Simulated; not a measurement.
Geometry relaxation of SnSe$_{2}$ (part 2 of 2)

Continued. System: SnSe$_{2}$ (slab, 3 atoms in the cell). Method: DFT PBE+D3(BJ), scalar-relativistic, plane waves, PAW, no spin polarisation; cutoff 420 eV, 12×12×1 k-mesh, Gaussian smearing of 0.02 eV. The structure derives from an entry of the Crystallography Open Database. It belongs to a series of runs on one base structure; here: strain along y +0.050, atoms relaxed.

Geometry of the input (Å; fractional positions):
```
3.8247  0.0000  0.0000
-1.9123  3.4779  0.0000
0.0000  0.0000  32.3760
Se 0.6667  0.3333  0.4506
Sn 0.0000  0.0000  0.5000
Se 0.3333  0.6667  0.5494
```

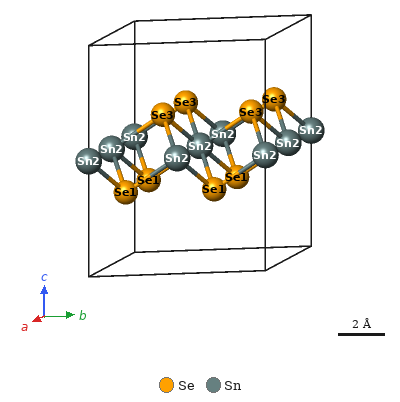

Figure 1. The geometry at step 1 of the log (ball-and-stick view of the 2 × 2 repeat of the cell, with the vacuum cut short, seen slightly off an axis; atoms are numbered from 1 in the order of the input).

## What the program printed, continued
```
SCF iter   1: F=—  HF=-16964.070579 eV  |F-HF|=—  |Δ(HF+E_count)|=         —  Δρ=7.30e-4  dr2=5.46e-3  ethr=1.77e-3  ⟨swp⟩=16.2  Hψ=8450  notcnv=0
preconditioner: auto → Resta (q_TF=auto, 1.879 Å⁻¹)  ε∞=1.6  [insulator: Δε(μ)=0.561 eV  Ē_g=9.420 eV  σ=0.020 eV  W_gap=1.00  n_scr=32 (ndim 8)  ℏωp=7.2 eV  f_vac=0.788  D(μ)=0.00/eV (n_scr^D=0)  ε∞_Penn≈1.6  vacuum switching on, ρ_ref=6.4e-3 e/Å³]
SCF iter   2: F=—  HF=-16964.069017 eV  |F-HF|=—  |Δ(HF+E_count)|=   1.56e-3  Δρ=3.94e-4  dr2=1.46e-3  ethr=1.19e-5  ⟨swp⟩=4.3  Hψ=3645  notcnv=0  defer=43
SCF iter   3: F=—  HF=-16964.068991 eV  |F-HF|=—  |Δ(HF+E_count)|=   2.57e-5  Δρ=2.02e-4  dr2=1.30e-4  ethr=3.18e-6  ⟨swp⟩=2.2  Hψ=1574  notcnv=0  defer=43
SCF iter   4: F=—  HF=-16964.069400 eV  |F-HF|=—  |Δ(HF+E_count)|=   4.08e-4  Δρ=8.36e-5  dr2=2.49e-5  ethr=2.82e-7  ⟨swp⟩=3.0  Hψ=2262  notcnv=0  defer=43
SCF iter   5: F=—  HF=-16964.069395 eV  |F-HF|=—  |Δ(HF+E_count)|=   4.39e-6  Δρ=3.47e-5  dr2=4.50e-6  ethr=5.40e-8  ⟨swp⟩=2.5  Hψ=1782  notcnv=0  defer=43
iter 6 did not close the SCF: its close was put off until two iterations running show no level that it waits for move by more than its bar (scf_convergence_deferred on its scf_iter line)
SCF iter   6: F=-16964.069396 eV  HF=-16964.069396 eV  |F-HF|=1.73e-7  |Δ(HF+E_count)|=   1.07e-6  Δρ=6.80e-6  dr2=2.18e-7  ethr=5.43e-9  ⟨swp⟩=25.1  Hψ=14234  notcnv=0
iter 7 did not close the SCF: its close was put off until two iterations running show no level that it waits for move by more than its bar (scf_convergence_deferred on its scf_iter line)
SCF iter   7: F=-16964.069396 eV  HF=-16964.069396 eV  |F-HF|=4.54e-8  |Δ(HF+E_count)|=   5.22e-8  Δρ=1.45e-6  dr2=1.13e-8  ethr=4.74e-10  ⟨swp⟩=11.6  Hψ=9618  notcnv=0
SCF iter   8: F=-16964.069396 eV  HF=-16964.069396 eV  |F-HF|=8.17e-9  |Δ(HF+E_count)|=   4.19e-8  Δρ=5.85e-7  dr2=1.65e-9  ethr=2.45e-11  ⟨swp⟩=9.8  Hψ=8307  notcnv=0
SCF 1 converged in 8 iterations: F = -16964.069396 eV  dr2 = 1.65e-9
  greatest PAW one-centre occupation: 1.000 electrons in one spin orbital (limit 2), on the Se atom at site 2 (counted from 0), in its partial waves of l = 2
relax step   1: F+E_penalty+E_count = -16964.06939634 eV  Δ(F+E_penalty+E_count) = +0.000e0 eV  max|allowed force component| = 2.617e-1 eV/Å  Δτ_max = 0.0000 Å  (8 SCF iters, dr2 threshold 2.50e-6 eV, accepted)
Initial density: handed on by an earlier stage of this run
Initial wavefunctions: those handed on with the density
iter 1 solved again at ethr=2.52e-5 eV; its pass at ethr=3.10e-3 eV (dr2=1.16e-2 eV) is discarded
SCF iter   1: F=—  HF=-16964.051770 eV  |F-HF|=—  |Δ(HF+E_count)|=         —  Δρ=1.70e-3  dr2=1.21e-2  ethr=2.52e-5  ⟨swp⟩=3.4  Hψ=5125  notcnv=0  defer=43
preconditioner: auto → Resta (q_TF=auto, 1.879 Å⁻¹)  ε∞=1.5  [insulator: Δε(μ)=0.765 eV  Ē_g=9.674 eV  σ=0.020 eV  W_gap=1.00  n_scr=32 (ndim 8)  ℏωp=7.2 eV  f_vac=0.793  D(μ)=0.00/eV (n_scr^D=0)  ε∞_Penn≈1.5  vacuum switching on, ρ_ref=6.8e-3 e/Å³]
SCF iter   2: F=—  HF=-16964.048684 eV  |F-HF|=—  |Δ(HF+E_count)|=   3.09e-3  Δρ=7.19e-4  dr2=1.94e-3  ethr=2.52e-5  ⟨swp⟩=2.5  Hψ=1700  notcnv=0  defer=43
SCF iter   3: F=—  HF=-16964.048289 eV  |F-HF|=—  |Δ(HF+E_count)|=   3.95e-4  Δρ=1.75e-4  dr2=2.31e-4  ethr=4.21e-6  ⟨swp⟩=3.9  Hψ=2491  notcnv=0  defer=43
SCF iter   4: F=—  HF=-16964.048253 eV  |F-HF|=—  |Δ(HF+E_count)|=   3.58e-5  Δρ=5.11e-5  dr2=1.18e-5  ethr=5.02e-7  ⟨swp⟩=3.6  Hψ=2204  notcnv=0  defer=43
SCF iter   5: F=-16964.048255 eV  HF=-16964.048258 eV  |F-HF|=3.19e-6  |Δ(HF+E_count)|=   5.36e-6  Δρ=2.11e-5  dr2=3.70e-6  ethr=9.30e-9  ⟨swp⟩=26.6  Hψ=14580  notcnv=0
SCF 2 converged in 5 iterations: F = -16964.048255 eV  dr2 = 3.70e-6
relax step   2: F+E_penalty+E_count = -16964.04825518 eV  Δ(F+E_penalty+E_count) = +2.114e-2 eV  max|allowed force component| = 5.127e-1 eV/Å  Δτ_max = 0.0883 Å  (5 SCF iters, dr2 threshold 4.28e-6 eV, rejected (line search))
SCF iter   1: F=—  HF=-16964.079092 eV  |F-HF|=—  |Δ(HF+E_count)|=         —  Δρ=1.17e-3  dr2=5.56e-3  ethr=1.19e-4  ⟨swp⟩=5.6  Hψ=3427  notcnv=0  defer=43
preconditioner: auto → Resta (q_TF=auto, 1.879 Å⁻¹)  ε∞=1.6  [insulator: Δε(μ)=0.630 eV  Ē_g=9.497 eV  σ=0.020 eV  W_gap=1.00  n_scr=32 (ndim 8)  ℏωp=7.2 eV  f_vac=0.788  D(μ)=0.00/eV (n_scr^D=0)  ε∞_Penn≈1.6  vacuum switching on, ρ_ref=6.5e-3 e/Å³]
SCF iter   2: F=—  HF=-16964.077584 eV  |F-HF|=—  |Δ(HF+E_count)|=   1.51e-3  Δρ=5.02e-4  dr2=9.59e-4  ethr=1.21e-5  ⟨swp⟩=3.0  Hψ=2140  notcnv=0  defer=43
SCF iter   3: F=—  HF=-16964.077435 eV  |F-HF|=—  |Δ(HF+E_count)|=   1.49e-4  Δρ=1.14e-4  dr2=1.20e-4  ethr=2.08e-6  ⟨swp⟩=3.8  Hψ=2419  notcnv=0  defer=43
SCF iter   4: F=—  HF=-16964.077420 eV  |F-HF|=—  |Δ(HF+E_count)|=   1.47e-5  Δρ=4.16e-5  dr2=1.01e-5  ethr=2.60e-7  ⟨swp⟩=2.8  Hψ=1645  notcnv=0  defer=43
SCF iter   5: F=—  HF=-16964.077430 eV  |F-HF|=—  |Δ(HF+E_count)|=   9.57e-6  Δρ=1.39e-5  dr2=1.05e-6  ethr=2.20e-8  ⟨swp⟩=4.0  Hψ=2671  notcnv=0  defer=43
SCF iter   6: F=-16964.077430 eV  HF=-16964.077430 eV  |F-HF|=5.24e-8  |Δ(HF+E_count)|=   9.05e-8  Δρ=2.99e-6  dr2=2.86e-8  ethr=2.17e-10  ⟨swp⟩=22.3  Hψ=12244  notcnv=0
SCF 3 converged in 6 iterations: F = -16964.077430 eV  dr2 = 2.86e-8
relax step   3: F+E_penalty+E_count = -16964.07743016 eV  Δ(F+E_penalty+E_count) = -8.034e-3 eV  max|allowed force component| = 1.680e-2 eV/Å  Δτ_max = 0.0288 Å  (6 SCF iters, accepted)
SCF iter   1: F=—  HF=-16964.077445 eV  |F-HF|=—  |Δ(HF+E_count)|=         —  Δρ=4.79e-5  dr2=9.28e-6  ethr=1.60e-7  ⟨swp⟩=3.0  Hψ=2603  notcnv=0  defer=43
preconditioner: auto → Resta (q_TF=auto, 1.879 Å⁻¹)  ε∞=1.6  [insulator: Δε(μ)=0.632 eV  Ē_g=9.505 eV  σ=0.020 eV  W_gap=1.00  n_scr=32 (ndim 8)  ℏωp=7.2 eV  f_vac=0.789  D(μ)=0.00/eV (n_scr^D=0)  ε∞_Penn≈1.6  vacuum switching on, ρ_ref=6.6e-3 e/Å³]
SCF iter   2: F=—  HF=-16964.077466 eV  |F-HF|=—  |Δ(HF+E_count)|=   2.12e-5  Δρ=2.04e-5  dr2=1.44e-6  ethr=2.02e-8  ⟨swp⟩=2.0  Hψ=1835  notcnv=0  defer=43
SCF iter   3: F=-16964.077466 eV  HF=-16964.077466 eV  |F-HF|=8.07e-9  |Δ(HF+E_count)|=   2.07e-7  Δρ=3.89e-6  dr2=7.79e-8  ethr=2.17e-10  ⟨swp⟩=18.4  Hψ=12755  notcnv=0
SCF 4 converged in 3 iterations: F = -16964.077466 eV  dr2 = 7.79e-8
relax step   4: F+E_penalty+E_count = -16964.07746566 eV  Δ(F+E_penalty+E_count) = -3.550e-5 eV  max|allowed force component| = 3.153e-4 eV/Å  Δτ_max = 0.0022 Å  (3 SCF iters, accepted)
NSCF: frozen V_eff on 25 k-points
SCF converged after 3 iterations
Free energy (F): -16964.077466 eV
Harris-Foulkes:  -16964.077466 eV  (|F-HF|=8.07e-9)
Internal energy: -16964.077466 eV  (E = F + TS)
E sigma→0 (E₀):  -16964.077466 eV
Fermi energy:    -5.733641 eV
--- Per-component energies (eV) ---
  E_band       = -1501.189438
  E_kinetic    = 422.474621
  E_local      = -99267.854300  (includes V_loc(G=0)·N_el)
  E_nonlocal   = -1222.418332
  E_hartree    = 49390.599991
  E_xc         = -588.541396
  E_vxc        = -289.537216  (∫ρ·V_xc dr)
  E_paw        = -7963.767282  (= ΣΔE_a)
  E_vpaw       = 74.973357  (= ΣTr[D̂ρ^β])
  E_aug_tail   = -0.001201  (compensation charges beyond the density's cutoff)
  E_ewald      = 42266.153685
  E_disp       = -0.723252  (pairwise vdW)
  E_smearing   = -0.000000  (= −TS)
  E_closure    = -0.000000  (closes the sum)
  Σ components = -16964.077466   (vs F -16964.077466, Δ=0.00e0)
--- Forces (eV/Å), atoms counted from 1 ---
  atom   1  Se     0.00000000     0.00020354     0.00031530
  atom   2  Sn     0.00000000     0.00000000     0.00000000
  atom   3  Se     0.00000000    -0.00020354    -0.00031530
  max |Σ_I F_I| component: 2.71e-20 eV/Å
--- 2D stress c σ (N/m, compression-positive) ---
       -0.590548       0.000000       0.000000
        0.000000      -2.716027       0.000000
        0.000000       0.000000       0.000000
  P = ½ c Tr σ = -1.6533 N/m
--- Band table (eV; the first three rows and the last of 43) ---
  k-point 0: bands = ["-52.7351", "-52.7351", "-52.7344", "-52.7343", "-52.6912", "-52.6911", "-52.6900", "-52.6897", "-52.6750", "-52.6749", "-27.2203", "-27.2026", "-27.1849", "-27.1814", "-27.1692", "-19.3403", "-18.0722", "-11.5241", "-7.0652", "-6.6720", "-6.5629", "-6.4135", "-6.1608", "-4.7362", "-3.2856", "-1.7781 (-1.7781°)", "-1.4191", "-0.4198"]
  k-point 1: bands = ["-52.7351", "-52.7351", "-52.7344", "-52.7343", "-52.6912", "-52.6911", "-52.6900", "-52.6897", "-52.6750", "-52.6749", "-27.2224", "-27.2009", "-27.1833", "-27.1813", "-27.1704", "-19.2831", "-18.0371", "-11.5607", "-7.4263", "-6.9279", "-6.7600", "-6.6374", "-6.0893", "-4.3812", "-2.7822", "-1.9427", "-1.2790", "-0.3267"]
  k-point 2: bands = ["-52.7351", "-52.7350", "-52.7343", "-52.7343", "-52.6912", "-52.6911", "-52.6900", "-52.6897", "-52.6750", "-52.6748", "-27.2285", "-27.1968", "-27.1806", "-27.1790", "-27.1734", "-19.1162", "-17.9416", "-11.7031", "-8.3226", "-7.3692", "-7.1232", "-6.8008", "-6.0499", "-4.0402", "-2.2023", "-1.6320 (-1.6320°)", "-0.9314", "-0.1860"]
  k-point 42: bands = ["-52.7351", "-52.7350", "-52.7339", "-52.7339", "-52.6913", "-52.6911", "-52.6900", "-52.6899", "-52.6747", "-52.6747", "-27.2367", "-27.2080", "-27.1912", "-27.1702", "-27.1499", "-18.0095", "-17.5035", "-12.8317", "-9.8069", "-9.3199", "-8.3118", "-7.1081", "-6.5200", "-4.3559", "-1.3168", "-0.5786", "-0.2752", "1.0522"]
  ° read free of the cell's end (the report's vacuum.weakly_bound_levels)
--- Relaxed structure (4 steps of the walk, 3 accepted, 0 SCFs on fresh bases) ---
  F+E_penalty+E_count = -16964.07746566 eV   max|allowed force component| = 3.153e-4 eV/Å
  cell:  # Å, volume = 430.6587 Å³
    - [3.8246790732, 0.0, 0.0]
    - [-1.9123395366, 3.4778827007, 0.0]
    - [0.0, 0.0, 32.3760079986]
  atoms:
    - { symbol: Se, position: [0.6667440711898449, 0.33348814237968993, 0.4515093251919111] }
    - { symbol: Sn, position: [1.039140060960351e-20, 2.078280121920702e-20, 0.5] }
    - { symbol: Se, position: [0.3332559288101549, 0.66651185762031, 0.5484906748080889] }
```

## Trajectory as extended XYZ (Å, eV, eV/Å), 4 frames, from step=1 to step=4
```
3
Lattice="3.8247 0.0000 0.0000 -1.9123 3.4779 0.0000 0.0000 0.0000 32.3760" Properties=species:S:1:pos:R:3:forces:R:3 step=1 energy=-16964.06940
Se    1.9123    1.1593   14.5875    0.0000  -0.0042   0.2617
Sn    0.0000    0.0000   16.1880    0.0000   0.0000   0.0000
Se    0.0000    2.3186   17.7886    0.0000   0.0042  -0.2617
3
Lattice="3.8247 0.0000 0.0000 -1.9123 3.4779 0.0000 0.0000 0.0000 32.3760" Properties=species:S:1:pos:R:3:forces:R:3 step=2 energy=-16964.04826 accepted=F
Se    1.9123    1.1670   14.6754    0.0000  -0.0151  -0.5127
Sn    0.0000    0.0000   16.1880    0.0000   0.0000   0.0000
Se    0.0000    2.3108   17.7006    0.0000   0.0151   0.5127
3
Lattice="3.8247 0.0000 0.0000 -1.9123 3.4779 0.0000 0.0000 0.0000 32.3760" Properties=species:S:1:pos:R:3:forces:R:3 step=3 energy=-16964.07743
Se    1.9123    1.1609   14.6162    0.0000  -0.0035   0.0168
Sn    0.0000    0.0000   16.1880    0.0000   0.0000   0.0000
Se    0.0000    2.3170   17.7598    0.0000   0.0035  -0.0168
3
Lattice="3.8247 0.0000 0.0000 -1.9123 3.4779 0.0000 0.0000 0.0000 32.3760" Properties=species:S:1:pos:R:3:forces:R:3 step=4 energy=-16964.07747
Se    1.9123    1.1598   14.6181    0.0000   0.0002   0.0003
Sn    0.0000    0.0000   16.1880    0.0000   0.0000   0.0000
Se    0.0000    2.3180   17.7579    0.0000  -0.0002  -0.0003
```

## Results in brief

```json
{"quantity": "outcome", "value": "converged"}
{"quantity": "electrons treated", "value": "46"}
{"quantity": "free energy", "value": "−16964.0775 eV"}
{"quantity": "vacuum level above the Fermi level, top face", "value": "5.73 eV"}
{"quantity": "vacuum level above the Fermi level, bottom face", "value": "5.73 eV"}
{"quantity": "Fermi energy", "value": "−5.734 eV"}
{"quantity": "gap on the k-point mesh", "value": "0.63 eV"}
{"quantity": "gap on the band path", "value": "0.74 eV"}
{"quantity": "final volume", "value": "430.66 Å³"}
{"quantity": "vacuum level above the Fermi level (upper face)", "value": "5.73 eV"}
{"quantity": "largest force (length of the vector) at the end", "value": "under 0.001 eV/Å"}
{"quantity": "hardware", "value": "2 threads of Intel Xeon @ 2.70GHz, 189 GiB of memory available, shared host"}
{"quantity": "wall time", "value": "1.7 min (CPU time 3.3 min)"}
{"quantity": "peak memory", "value": "0.89 GiB"}
```

## Notes

The program warns: the SCF threshold is looser than advised for the printed stress.
